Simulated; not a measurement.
**A series of single points on Ta2Si**

System: Ta2Si (I4/m, 6 atoms in the cell).
Method: DFT r2SCAN, scalar-relativistic, plane waves, PAW, no spin polarisation.

The 7 runs differ only in the geometry, by a shift of atoms along one path in a fixed cell. The shift s is measured from run 4: Ta4 moves along the Cartesian direction (−0.71, 0.71, 0.00), and Ta1, Ta2, Ta3, Si5 and Si6 with it in fixed proportion. The structure derives from a Materials Project entry.

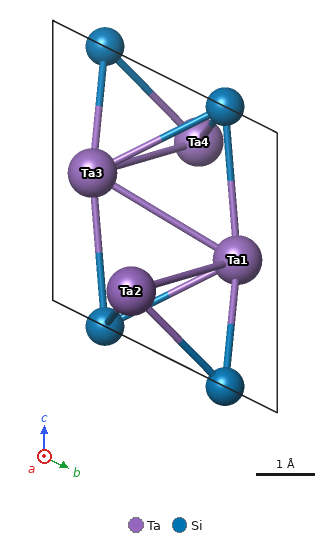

Figure 1. The structure of run 4 (ball-and-stick view of the cell of the calculation, along the a axis; atoms are numbered from 1 in the order of the input). An atom can appear more than once, as a periodic image.

## Input of run 4
```yaml
crystal:
  lattice:
    - [-3.0841136445, 3.0841136445, 2.5247022101]
    - [3.0841136445, -3.0841136445, 2.5247022101]
    - [3.0841136445, 3.0841136445, -2.5247022101]
  atoms:
    - { symbol: Ta, position: [0.6506878645, 0.8235188211, 0.4742066856] }
    - { symbol: Ta, position: [0.8235188211, 0.3493121355, 0.1728309566] }
    - { symbol: Ta, position: [0.3493121355, 0.1764811789, 0.5257933144] }
    - { symbol: Ta, position: [0.1764811789, 0.6506878645, 0.8271690434] }
    - { symbol: Si, position: [0.2322093138, 0.2322093138, 0.0] }
    - { symbol: Si, position: [0.7677906862, 0.7677906862, 0.0] }
basis:
  ecutwfc: 500
kpoints:
  mp_grid: { grid: [12, 12, 12] }
hamiltonian:
  xc: r2scan
scf:
  occupations: { method: gaussian, width: 0.15 }
output:
  forces: true
  stress: true
  eigenvalues: true
```

Command:
```bash
dft run input.yaml --threads 2 --pin off --max-ram 5120MiB --backend cpu --events-out ev --progress --plain --runs-dir out
```

Run 2 differs from it as follows:
```diff
-    - { symbol: Ta, position: [0.6506878645, 0.8235188211, 0.4742066856] }
-    - { symbol: Ta, position: [0.8235188211, 0.3493121355, 0.1728309566] }
-    - { symbol: Ta, position: [0.3493121355, 0.1764811789, 0.5257933144] }
-    - { symbol: Ta, position: [0.1764811789, 0.6506878645, 0.8271690434] }
-    - { symbol: Si, position: [0.2322093138, 0.2322093138, 0.0] }
-    - { symbol: Si, position: [0.7677906862, 0.7677906862, 0.0] }
+    - { symbol: Ta, position: [0.6807800646, 0.8536110212, 0.5343910859] }
+    - { symbol: Ta, position: [0.8536110212, 0.3192199354, 0.1728309566] }
+    - { symbol: Ta, position: [0.3192199354, 0.1463889788, 0.4656089141] }
+    - { symbol: Ta, position: [0.1463889788, 0.6807800646, 0.8271690434] }
+    - { symbol: Si, position: [0.273720915, 0.273720915, 0.0] }
+    - { symbol: Si, position: [0.726279085, 0.726279085, 0.0] }
```

## Results, with one run withheld

```csv
run,shift s of Ta4 (Å),"free energy per atom, from the lowest run given (meV)",pressure (GPa),force along the path (eV/Å)
1,−0.4125,384.38,10.85,19.225
2,−0.2625,?,?,?
3,−0.0750,0.00,0.16,−1.312
4,0.0000,35.79,1.36,−4.613
5,0.0750,121.70,3.91,−9.368
6,0.1125,189.13,5.78,−12.272
7,0.1500,275.89,8.08,−15.555
```

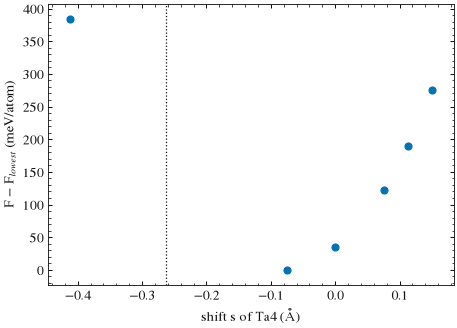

Figure 2. Free energy per atom of the runs given; the dotted line marks run 2.

Fit the runs given and predict run 2.

A cubic polynomial in the coordinate, fitted to the 6 runs given, misses them by at most 2.25 meV per atom. With x = s + 0.0250, it reads F = 16.721 + 550.23 x + 4843.1 x² + 2515.8 x³ (meV per atom). At run 2 it gives 125.52 meV per atom, and the run itself gives 71.29. The slope of the fit gives a force −dF/ds of 7.947 eV/Å along the path (summed over the atoms that move), and the printed forces give 6.816 eV/Å. The fit has its minimum at s = −0.0846 Å. The fit misses that run by 54.23 meV per atom.

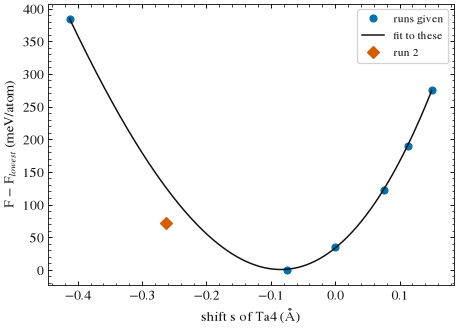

Figure 3. The fit and the withheld run.

## Output, shortened to warnings, some set-up lines, iterations and results (run 2)
```
Basis set: ecut = 500 eV, 2441 PW (Γ), exchange–correlation on 160×160×160 points (64 copies of the dense FFT grid, shifted against one another)
Symmetry: 8 space group operations
k-points: 242 of 1728
Initial density: superposition of atomic densities (neutral atoms: chi_scale 0, normalization atom), corrected by the library's trained network
[...]
SCF iter   1: F=—  HF=-41058.544984 eV  |F-HF|=—  |Δ(HF+E_count)|=         —  Δρ=6.63e-3  dr2=3.61e-2  dr2_τ=1.04e-1  ethr=1.77e-3  ⟨swp⟩=5.4  Hψ=37067  notcnv=0
SCF iter   2: F=—  HF=-41058.634388 eV  |F-HF|=—  |Δ(HF+E_count)|=   8.94e-2  Δρ=4.47e-3  dr2=1.40e-2  dr2_τ=8.21e-4  ethr=6.01e-5  ⟨swp⟩=2.8  Hψ=17616  notcnv=0
SCF iter   3: F=—  HF=-41058.637043 eV  |F-HF|=—  |Δ(HF+E_count)|=   2.66e-3  Δρ=5.14e-4  dr2=3.04e-4  dr2_τ=1.32e-4  ethr=2.34e-5  ⟨swp⟩=2.0  Hψ=11845  notcnv=0
SCF iter   4: F=—  HF=-41058.637081 eV  |F-HF|=—  |Δ(HF+E_count)|=   3.81e-5  Δρ=1.81e-4  dr2=2.50e-5  dr2_τ=1.56e-6  ethr=5.06e-7  ⟨swp⟩=2.1  Hψ=12284  notcnv=0
SCF iter   5: F=—  HF=-41058.637085 eV  |F-HF|=—  |Δ(HF+E_count)|=   3.13e-6  Δρ=3.07e-5  dr2=1.02e-6  dr2_τ=1.36e-7  ethr=4.16e-8  ⟨swp⟩=2.0  Hψ=11904  notcnv=0
SCF iter   6: F=-41058.637085 eV  HF=-41058.637085 eV  |F-HF|=8.36e-9  |Δ(HF+E_count)|=   1.60e-7  Δρ=1.05e-5  dr2=8.06e-8  dr2_τ=4.22e-9  ethr=1.67e-10  ⟨swp⟩=10.7  Hψ=42116 …
SCF 1 converged in 6 iterations: F = -41058.637085 eV  dr2 = 8.06e-8
SCF converged after 6 iterations
Free energy (F): -41058.637085 eV
Harris-Foulkes:  -41058.637085 eV  (|F-HF|=8.36e-9)
Internal energy: -41058.611128 eV  (E = F + TS)
E sigma→0 (E₀):  -41058.624107 eV
Entropy (-TS):   -0.025956 eV (-4.326 meV/atom)
Fermi energy:    17.502999 eV
--- Per-component energies (eV) ---
  E_band       = -470.754090
  E_kinetic    = 1558.416301
  E_local      = -2492.054268  (includes V_loc(G=0)·N_el)
  E_nonlocal   = 107.706686
  E_hartree    = 895.208346
  E_xc         = -926.806517
  E_vxc        = -996.088016  (∫ρ·V_xc dr)
  E_paw        = -34731.514529  (= ΣΔE_a)
  E_vpaw       = -487.843540  (= ΣTr[D̂ρ^β])
  E_aug_tail   = 0.000326  (compensation charges beyond the density's cutoff)
  E_vtau       = 48.696535  (kinetic-family band-sum trace: ∫τ·v_τ [+ j·A + Jᵃ·Aᵃ] dr)
  E_ewald      = -5466.389487
  E_core_change = -3.177987  (= ΣΔE_core)
  E_smearing   = -0.025956  (= −TS)
  E_closure    = 0.000000  (closes the sum)
  Σ components = -41058.637085   (vs F -41058.637085, Δ=0.00e0)
--- Forces (eV/Å), atoms counted from 1 ---
  atom   1  Ta    -0.73896309    -1.40781619    -0.00000000
  atom   2  Ta     1.40781619    -0.73896309     0.00000000
  atom   3  Ta     0.73896309     1.40781619     0.00000000
  atom   4  Ta    -1.40781619     0.73896309     0.00000000
  atom   5  Si    -0.00000000     0.00000000    -0.46582351
  atom   6  Si     0.00000000     0.00000000     0.46582351
  max |Σ_I F_I| component: 2.22e-16 eV/Å
--- Stress (GPa, compression-positive) ---
        0.060474       0.000000       0.000000
       -0.000000       0.060474       0.000000
        0.000000       0.000000       7.215810
  P = ⅓ Tr σ = 2.4456 GPa (24.456 kbar)
```

Notes: Spin–orbit coupling is left out, which matters for Ta.

Run times: 7 timed runs behind this (r2SCAN single point; inputs of 6 atoms) needed 22 to 26 s of wall time each (median 23 s), on 2 threads of virtual AMD Turin (Zen 5). The hosts were shared, and the program was a development build.
